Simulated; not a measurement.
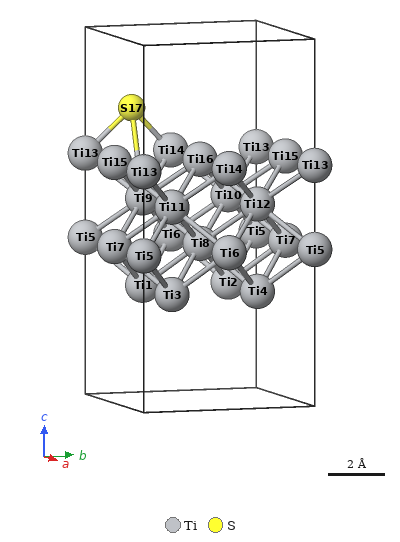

Fig. 1: The structure as given in the input (ball-and-stick view of the cell of the calculation, with the vacuum cut short, seen slightly off an axis; atoms are numbered from 1 in the order of the input). An atom can appear more than once, as a periodic image.

## Run report: Ti16S, geometry relaxation (part 1 of 2)

System: Ti16S (slab, 17 atoms in the cell).
Method: DFT PBE, scalar-relativistic, plane waves, PAW, PAW set soft_1, no spin polarisation.

The structure derives from an entry of the Crystallography Open Database. The input holds or restrains some coordinates. Figures and captions count atoms from 1; the log counts them from 0 in places.

### Output
```
Engine: dft, aarch64-unknown-linux-gnu
Pseudopotentials: kind: paw
Pseudopotential: Ti, paw, valence charge 12, recommended cutoff 420 eV (normal), [file]
Pseudopotential: S, paw, valence charge 6, recommended cutoff 420 eV (normal), [file]
Functional definition: PBE
  parameter kappa = 0.804
  parameter beta = 0.06672455060314922
  exchange = pbe_x(kappa = kappa, mu = beta*pi^2/3)
  correlation = pbe_c(beta = beta)
Crystal: 17 atoms, lattice volume = 855.380 Å³
Basis set: ecut = 420 eV, 16687 PW (Γ), exchange–correlation on 90×90×270 points (8 copies of the dense FFT grid, shifted against one another)
Bands: 119, of which v1, the nominal top of the filled ones, is band 99 counted from 1 (98 counted from 0)
Symmetry: 2 space group operations
Space group: Pm (ITA 6), of the structure as read, at distance tolerance 9.5e-5 Å
k-points: 9 of 16 (time reversal used)
Non-local potential: Ti, projectors of the file, l = 0: 3, l = 1: 2, l = 2: 3, l = 3: 1
Non-local potential: S, projectors of the file, l = 0: 2, l = 1: 2, l = 2: 1
PAW form: soft (Blöchl's): semilocal exchange-correlation on the pseudo side does not see the compensation charge
PAW one-centre angular grid: Ti, 590 points (default); XC on 64 Gauss nodes
PAW one-centre angular grid: S, 110 points (default); XC on 64 Gauss nodes
Initial density: superposition of atomic densities (neutral atoms: chi_scale 0, normalization atom)
Initial wavefunctions: pseudopotential atomic-orbital guess
Functional: x = pbe(κ = 0.804, μ = 0.2195149727645171), c = pbe(β = 0.06672455060314922)
SCF iter   1: F=—  HF=-40912.253966 eV  |F-HF|=—  |Δ(HF+E_count)|=         —  Δρ=6.80e-2  dr2=2.72e2  ethr=3.10e-3  p=0.000 e·Å  D=9.00e-8 V/Å  ΔV_dip=-0.00 eV  dr2_dipole=4.28e0  V_vac-E_F(+/−)=8.22/8.22 eV  ⟨swp⟩=9.7  Hψ=5080  notcnv=0
efield: sawtooth ramp at fractional position 0.8346 (placed from the atoms, in the widest stretch of the axis that holds none; the zero of the levels goes with the place), width 0.0400; the density the first Hamiltonian is built on has a dipole p = 0.000 e·Å; the dipole correction subtracts the counter field D = 9.00e-8 V/Å, which shifts the + side's vacuum level by -0.00 eV against the − side's; the planar-averaged density in the ramp window peaks in size at 9.2e-8 e/Å³
preconditioner: auto → LDOS  [metal: Δε(μ)=0.039 eV  Ē_g=3.188 eV  σ=0.100 eV  W_gap=0.21  n_scr=128 (ndim 8)  ℏωp=10.6 eV  f_vac=0.540  D(μ)=17.71/eV (n_scr^D=96)  β→1.0]
SCF iter   2: F=—  HF=-40918.009920 eV  |F-HF|=—  |Δ(HF+E_count)|=    5.76e0  Δρ=1.34e-1  dr2=7.35e2  ethr=3.10e-3  p=-0.620 e·Å  D=-1.31e-1 V/Å  ΔV_dip=2.65 eV  dr2_dipole=1.33e1  V_vac-E_F(+/−)=2.47/-0.17 eV  ⟨swp⟩=18.9  Hψ=9143  notcnv=0  defer=61  recentre
SCF iter   3: F=—  HF=-40893.170793 eV  |F-HF|=—  |Δ(HF+E_count)|=    2.48e1  Δρ=3.24e-2  dr2=5.25e1  ethr=3.10e-3  p=-0.175 e·Å  D=-3.70e-2 V/Å  ΔV_dip=0.75 eV  dr2_dipole=2.14e0  V_vac-E_F(+/−)=6.11/5.38 eV  ⟨swp⟩=9.9  Hψ=5695  notcnv=0  defer=25
SCF iter   4: F=—  HF=-40889.568645 eV  |F-HF|=—  |Δ(HF+E_count)|=    3.60e0  Δρ=9.94e-3  dr2=2.94e0  ethr=3.10e-3  p=-0.142 e·Å  D=-2.99e-2 V/Å  ΔV_dip=0.60 eV  dr2_dipole=1.94e-2  V_vac-E_F(+/−)=4.73/4.13 eV  ⟨swp⟩=5.1  Hψ=1895  notcnv=0  defer=62
SCF iter   5: F=—  HF=-40889.413461 eV  |F-HF|=—  |Δ(HF+E_count)|=   1.55e-1  Δρ=2.81e-3  dr2=1.89e-1  ethr=1.49e-3  p=-0.153 e·Å  D=-3.24e-2 V/Å  ΔV_dip=0.65 eV  dr2_dipole=3.69e-4  V_vac-E_F(+/−)=4.41/3.75 eV  ⟨swp⟩=4.3  Hψ=1557  notcnv=0  defer=60
SCF iter   6: F=—  HF=-40889.422703 eV  |F-HF|=—  |Δ(HF+E_count)|=   9.24e-3  Δρ=2.54e-3  dr2=1.90e-1  ethr=9.57e-5  p=-0.217 e·Å  D=-4.59e-2 V/Å  ΔV_dip=0.93 eV  dr2_dipole=9.70e-3  V_vac-E_F(+/−)=4.22/3.29 eV  ⟨swp⟩=6.0  Hψ=2196  notcnv=0  defer=39
SCF iter   7: F=—  HF=-40889.415233 eV  |F-HF|=—  |Δ(HF+E_count)|=   7.47e-3  Δρ=8.67e-4  dr2=2.12e-2  ethr=9.57e-5  p=-0.221 e·Å  D=-4.68e-2 V/Å  ΔV_dip=0.94 eV  dr2_dipole=5.70e-3  V_vac-E_F(+/−)=4.21/3.26 eV  ⟨swp⟩=2.7  Hψ=1311  notcnv=0  defer=33
SCF iter   8: F=—  HF=-40889.414494 eV  |F-HF|=—  |Δ(HF+E_count)|=   7.39e-4  Δρ=2.94e-4  dr2=2.12e-3  ethr=1.07e-5  p=-0.228 e·Å  D=-4.82e-2 V/Å  ΔV_dip=0.97 eV  dr2_dipole=1.31e-4  V_vac-E_F(+/−)=4.22/3.24 eV  ⟨swp⟩=2.4  Hψ=1426  notcnv=0  defer=32
SCF iter   9: F=—  HF=-40889.414889 eV  |F-HF|=—  |Δ(HF+E_count)|=   3.95e-4  Δρ=1.20e-4  dr2=4.75e-4  ethr=1.07e-6  p=-0.232 e·Å  D=-4.90e-2 V/Å  ΔV_dip=0.99 eV  dr2_dipole=2.83e-5  V_vac-E_F(+/−)=4.22/3.23 eV  ⟨swp⟩=3.0  Hψ=1536  notcnv=0  defer=31
SCF iter  10: F=—  HF=-40889.414865 eV  |F-HF|=—  |Δ(HF+E_count)|=   2.38e-5  Δρ=3.06e-5  dr2=2.74e-5  ethr=2.40e-7  p=-0.233 e·Å  D=-4.93e-2 V/Å  ΔV_dip=1.00 eV  dr2_dipole=2.35e-7  V_vac-E_F(+/−)=4.22/3.22 eV  ⟨swp⟩=2.2  Hψ=1379  notcnv=0  defer=30
SCF iter  11: F=-40889.414864 eV  HF=-40889.414872 eV  |F-HF|=7.77e-6  |Δ(HF+E_count)|=   6.60e-6  Δρ=2.25e-5  dr2=9.88e-6  ethr=7.89e-9  p=-0.235 e·Å  D=-4.97e-2 V/Å  ΔV_dip=1.00 eV  dr2_dipole=2.78e-7  V_vac-E_F(+/−)=4.22/3.22 eV  ⟨swp⟩=37.0  Hψ=13607  notcnv=0
SCF 1 converged in 11 iterations: F = -40889.414864 eV  dr2 = 9.88e-6
  greatest PAW one-centre occupation: 0.999 electrons in one spin orbital (limit 2), on the Ti atom at site 3 (counted from 0), in its partial waves of l = 0
relax step   1: F+E_penalty+E_count = -40889.41486416 eV  Δ(F+E_penalty+E_count) = +0.000e0 eV  max|allowed force component| = 1.494e-1 eV/Å  Δτ_max = 0.0000 Å  (11 SCF iters, dr2 threshold 1.56e-5 eV, accepted)
Initial density: handed on by an earlier stage of this run
Initial wavefunctions: those handed on with the density
iter 1 solved again at ethr=7.93e-7 eV; its pass at ethr=3.10e-3 eV (dr2=1.57e-3 eV) is discarded
SCF iter   1: F=—  HF=-40889.416003 eV  |F-HF|=—  |Δ(HF+E_count)|=         —  Δρ=2.71e-4  dr2=1.61e-3  ethr=7.93e-7  p=-0.235 e·Å  D=-4.97e-2 V/Å  ΔV_dip=1.00 eV  dr2_dipole=1.04e-5  V_vac-E_F(+/−)=4.22/3.22 eV  ⟨swp⟩=2.0  Hψ=2834  notcnv=0
efield: sawtooth ramp at fractional position 0.8346 (handed on by an earlier solve), width 0.0400; the density the first Hamiltonian is built on has a dipole p = -0.235 e·Å; the dipole correction subtracts the counter field D = -4.97e-2 V/Å, which shifts the + side's vacuum level by +1.00 eV against the − side's; the planar-averaged density in the ramp window peaks in size at 3.5e-6 e/Å³
preconditioner: auto → LDOS  [metal: Δε(μ)=0.013 eV  Ē_g=2.462 eV  σ=0.100 eV  W_gap=0.07  n_scr=128 (ndim 8)  ℏωp=10.6 eV  f_vac=0.561  D(μ)=35.59/eV (n_scr^D=288)  β→1.0]
SCF iter   2: F=—  HF=-40889.415857 eV  |F-HF|=—  |Δ(HF+E_count)|=   1.46e-4  Δρ=1.56e-4  dr2=4.32e-4  ethr=7.93e-7  p=-0.230 e·Å  D=-4.87e-2 V/Å  ΔV_dip=0.98 eV  dr2_dipole=3.11e-6  V_vac-E_F(+/−)=4.20/3.22 eV  ⟨swp⟩=3.0  Hψ=1381  notcnv=0
SCF iter   3: F=—  HF=-40889.416055 eV  |F-HF|=—  |Δ(HF+E_count)|=   1.98e-4  Δρ=4.06e-5  dr2=3.56e-5  ethr=2.18e-7  p=-0.232 e·Å  D=-4.90e-2 V/Å  ΔV_dip=0.99 eV  dr2_dipole=2.73e-7  V_vac-E_F(+/−)=4.20/3.22 eV  ⟨swp⟩=3.0  Hψ=1615  notcnv=0
SCF iter   4: F=—  HF=-40889.416051 eV  |F-HF|=—  |Δ(HF+E_count)|=   3.83e-6  Δρ=1.08e-5  dr2=2.30e-6  ethr=1.80e-8  p=-0.231 e·Å  D=-4.89e-2 V/Å  ΔV_dip=0.99 eV  dr2_dipole=9.69e-8  V_vac-E_F(+/−)=4.20/3.21 eV  ⟨swp⟩=3.0  Hψ=1729  notcnv=0
SCF iter   5: F=-40889.416051 eV  HF=-40889.416051 eV  |F-HF|=1.96e-7  |Δ(HF+E_count)|=   1.86e-7  Δρ=4.65e-6  dr2=4.11e-7  ethr=7.04e-10  p=-0.231 e·Å  D=-4.89e-2 V/Å  ΔV_dip=0.99 eV  dr2_dipole=7.02e-8  V_vac-E_F(+/−)=4.20/3.21 eV  ⟨swp⟩=20.1  Hψ=9916  notcnv=0
SCF 2 converged in 5 iterations: F = -40889.416051 eV  dr2 = 4.11e-7
relax step   2: F+E_penalty+E_count = -40889.41605098 eV  Δ(F+E_penalty+E_count) = -1.187e-3 eV  max|allowed force component| = 4.430e-2 eV/Å  Δτ_max = 0.0121 Å  (5 SCF iters, dr2 threshold 1.39e-6 eV, accepted)
SCF iter   1: F=—  HF=-40889.415955 eV  |F-HF|=—  |Δ(HF+E_count)|=         —  Δρ=1.16e-4  dr2=2.99e-4  ethr=1.41e-6  p=-0.231 e·Å  D=-4.89e-2 V/Å  ΔV_dip=0.99 eV  dr2_dipole=6.59e-7  V_vac-E_F(+/−)=4.20/3.21 eV  ⟨swp⟩=2.0  Hψ=1625  notcnv=0
efield: sawtooth ramp at fractional position 0.8346 (handed on by an earlier solve), width 0.0400; the density the first Hamiltonian is built on has a dipole p = -0.231 e·Å; the dipole correction subtracts the counter field D = -4.89e-2 V/Å, which shifts the + side's vacuum level by +0.99 eV against the − side's; the planar-averaged density in the ramp window peaks in size at 3.4e-6 e/Å³
preconditioner: auto → LDOS  [metal: Δε(μ)=0.013 eV  Ē_g=2.464 eV  σ=0.100 eV  W_gap=0.07  n_scr=128 (ndim 8)  ℏωp=10.6 eV  f_vac=0.561  D(μ)=35.58/eV (n_scr^D=288)  β→1.0]
SCF iter   2: F=—  HF=-40889.415929 eV  |F-HF|=—  |Δ(HF+E_count)|=   2.53e-5  Δρ=6.80e-5  dr2=8.19e-5  ethr=1.51e-7  p=-0.229 e·Å  D=-4.85e-2 V/Å  ΔV_dip=0.98 eV  dr2_dipole=3.65e-7  V_vac-E_F(+/−)=4.19/3.21 eV  ⟨swp⟩=3.0  Hψ=1661  notcnv=0
SCF iter   3: F=—  HF=-40889.416162 eV  |F-HF|=—  |Δ(HF+E_count)|=   2.33e-4  Δρ=1.92e-5  dr2=8.10e-6  ethr=4.13e-8  p=-0.230 e·Å  D=-4.86e-2 V/Å  ΔV_dip=0.98 eV  dr2_dipole=1.41e-7  V_vac-E_F(+/−)=4.19/3.21 eV  ⟨swp⟩=3.0  Hψ=1719  notcnv=0
SCF iter   4: F=—  HF=-40889.416162 eV  |F-HF|=—  |Δ(HF+E_count)|=   6.43e-7  Δρ=5.19e-6  dr2=5.55e-7  ethr=4.09e-9  p=-0.229 e·Å  D=-4.85e-2 V/Å  ΔV_dip=0.98 eV  dr2_dipole=2.09e-8  V_vac-E_F(+/−)=4.19/3.21 eV  ⟨swp⟩=3.0  Hψ=1686  notcnv=0
SCF iter   5: F=—  HF=-40889.416162 eV  |F-HF|=—  |Δ(HF+E_count)|=   9.45e-8  Δρ=2.34e-6  dr2=1.07e-7  ethr=5.05e-11  p=-0.229 e·Å  D=-4.85e-2 V/Å  ΔV_dip=0.98 eV  dr2_dipole=1.43e-8  V_vac-E_F(+/−)=4.19/3.21 eV  ⟨swp⟩=17.6  Hψ=8375  notcnv=0
SCF iter   6: F=-40889.416162 eV  HF=-40889.416162 eV  |F-HF|=2.86e-9  |Δ(HF+E_count)|=   4.60e-8  Δρ=6.98e-7  dr2=8.53e-9  ethr=5.05e-11  p=-0.229 e·Å  D=-4.85e-2 V/Å  ΔV_dip=0.98 eV  dr2_dipole=6.28e-10  V_vac-E_F(+/−)=4.19/3.21 eV  ⟨swp⟩=10.1  Hψ=6565  notcnv=0
SCF 3 converged in 6 iterations: F = -40889.416162 eV  dr2 = 8.53e-9
relax step   3: F+E_penalty+E_count = -40889.41616187 eV  Δ(F+E_penalty+E_count) = -1.109e-4 eV  max|allowed force component| = 4.938e-4 eV/Å  Δτ_max = 0.0050 Å  (6 SCF iters, accepted)
```

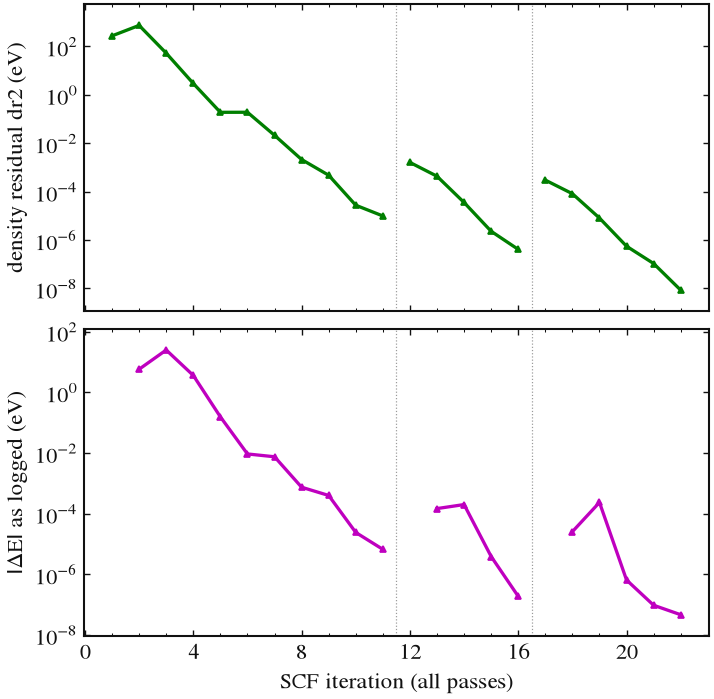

Fig. 2: Convergence of the self-consistent field: density residual dr2 and size of the energy change against the SCF iteration. The dotted lines part the SCF passes of the relaxation: geometry steps, rejected trials and re-solves on a re-selected basis. The passes take 11, 5 and 6 iterations.

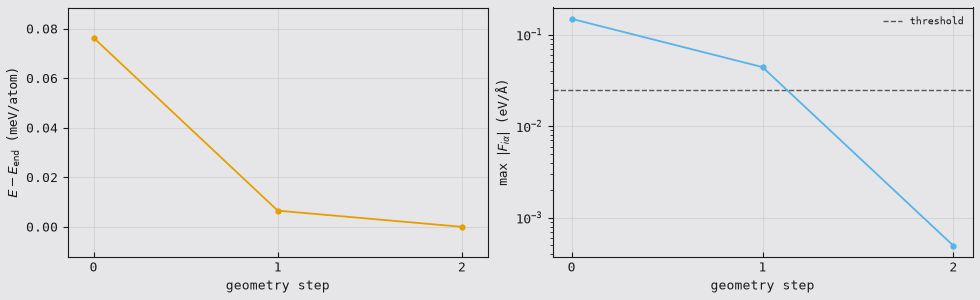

Fig. 3: Progress of the restrained relaxation, step by step (the first geometry is step 0 here and step 1 in the log).

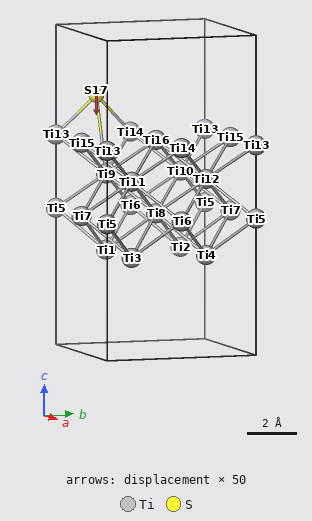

Fig. 4: The starting structure with the displacements as red arrows, magnified 50 times (ball-and-stick view of the cell of the calculation, with the vacuum cut short, seen slightly off an axis). The atom that moves furthest is S17 (0.017 Å). Ti stays in place. The cell doesn't change. Among the contacts that change: Ti9–S17 3.373 → 3.357 Å, Ti13–S17 2.340 → 2.329 Å. The energy falls by 0.1 meV per atom in 2 geometry steps. The largest force component left free by the constraints goes from 0.15 to 0.00049 eV/Å. (Atoms are counted from 1 in the order of the input.)

```
WARN: The output density's exchange-correlation potential varies sharply where the density is thin. Do not read a vacuum level from v_tot or v_xc, or from such a field of the output density. On a cell that repeats whose density bears no net charge and no dipole along the vacuum's axis use v_es (v_loc + v_h of the components); under efield.dipole_correction with no amplitude use v_es + v_field, which holds any external_charges[].barrier, or the levels of the report's work_function block, which leave it out; under a non-zero efield.amplitude the vacuum is tilted and has no level; on a cell that repeats and bears such a dipole with no correction it is tilted too, and efield.dipole_correction with no amplitude gives each side of its ramp a level where efield: is served; in a cell that repeats whose density bears a net charge (total_charge, or a fill off its count) it is curved and has none; of a slab under crystal.periodic whose density bears no net charge use v_es, which has a level on each side, short of where the two are joined; of another it falls or rises all the way out and has none; of a slab beside external_charges read slab_vacuum_level instead, which it has where they leave it neutral. The grid or the basis barely resolves most such structure, and the values can differ between equally converged runs; as a rule a tighter scf.convergence.dr2_threshold does not remove it. Where the density itself ripples (under the LDA too) a higher basis.ecutwfc lessens it. The files hold the spikes' plane waves up to the density's cutoff. Files: v_tot_of_output_density and the like, and their columns of v_z.tsv (output.write_potential); v_xc_of_output_density and the like, and their columns of v_comp_z.tsv (output.write_potential_components). Measured: with its Gaussian average of σ = 0.25 Å subtracted twice, the exchange-correlation potential is over 0.1 eV at 51 of the grid points where the equally averaged density (valence and model cores) is under 1e-3 e/Å³, and 0.201 eV at the most among them, at an averaged density of 5.0e-8 e/Å³. See output.write_potential in the manual, Limitations
SCF converged after 6 iterations
Free energy (F): -40889.416162 eV
Harris-Foulkes:  -40889.416162 eV  (|F-HF|=2.86e-9)
Internal energy: -40889.238293 eV  (E = F + TS)
E sigma→0 (E₀):  -40889.327227 eV
Entropy (-TS):   -0.177869 eV (-10.463 meV/atom)
Fermi energy:    2.109179 eV
Dipole field:    D = -0.048548 V/Å  (p = -0.229494 e·Å, saw-weighted, corrected)
Work function:   Φ+ = 4.1939 eV   Φ− = 3.2142 eV
Levels:          The Fermi level and band energies are counted from a zero that moves with the ramp; work functions are not
--- Per-component energies (eV) ---
  E_band       = -4671.777981
  E_kinetic    = 4595.536359
  E_local      = -144151.908325  (includes V_loc(G=0)·N_el)
  E_nonlocal   = 1010.764226
  E_hartree    = 69535.741492
  E_xc         = -1935.439060
  E_vxc        = -2393.527864  (∫ρ·V_xc dr)
  E_paw        = -17286.961648  (= ΣΔE_a)
  E_vpaw       = -2797.725912  (= ΣTr[D̂ρ^β])
  E_aug_tail   = -0.001218  (compensation charges beyond the density's cutoff)
  E_efield     = 0.005571  (sawtooth field / dipole correction)
  E_vefield    = -6.410547  (∫n·V_field dr)
  E_ewald      = 47343.024311
  E_smearing   = -0.177869  (= −TS)
  E_closure    = -0.000000  (closes the sum)
  Σ components = -40889.416162   (vs F -40889.416162, Δ=0.00e0)
--- Forces (eV/Å), atoms counted from 1 ---
  atom   1  Ti     0.00712654     0.00000000     0.55809144
  atom   2  Ti    -0.01296292     0.00000000     0.55751327
  atom   3  Ti    -0.02142382     0.00000000     0.55416442
  atom   4  Ti    -0.02029439     0.00000000     0.56839891
  atom   5  Ti     0.06334273    -0.02241604    -0.57410455
  atom   6  Ti     0.06334273     0.02241604    -0.57410455
  atom   7  Ti    -0.02558047     0.13116252    -0.52947404
  atom   8  Ti    -0.02558047    -0.13116252    -0.52947404
  atom   9  Ti     0.03326895     0.00000000    -0.04706182
  atom  10  Ti     0.38402641     0.00000000    -0.13059833
  atom  11  Ti    -0.22548201     0.00000000    -0.25620387
  atom  12  Ti    -0.34353712     0.00000000    -0.21610217
  atom  13  Ti    -0.34705102    -0.17931724     0.42984282
  atom  14  Ti    -0.34705102     0.17931724     0.42984282
  atom  15  Ti     0.06947444    -0.23995629    -0.12060056
  atom  16  Ti     0.06947444     0.23995629    -0.12060056
  atom  17  S      0.67891281     0.00000000     0.00049383
  max |Σ_I F_I| component: 2.30e-5 eV/Å
--- Band table (eV; the first three rows and the last of 9) ---
```

Run time: the PBE relaxation behind this (17 atoms in its input) needed 93 s of wall time on 4 threads of Arm Neoverse V2, with a peak memory of 2.3 GiB. Launch command: `dft run input.yaml --threads 4 --pin off --max-ram 12288MiB --backend cpu --events-out ev --progress --plain --runs-dir out`. The host was shared with other jobs. The program was a development build.
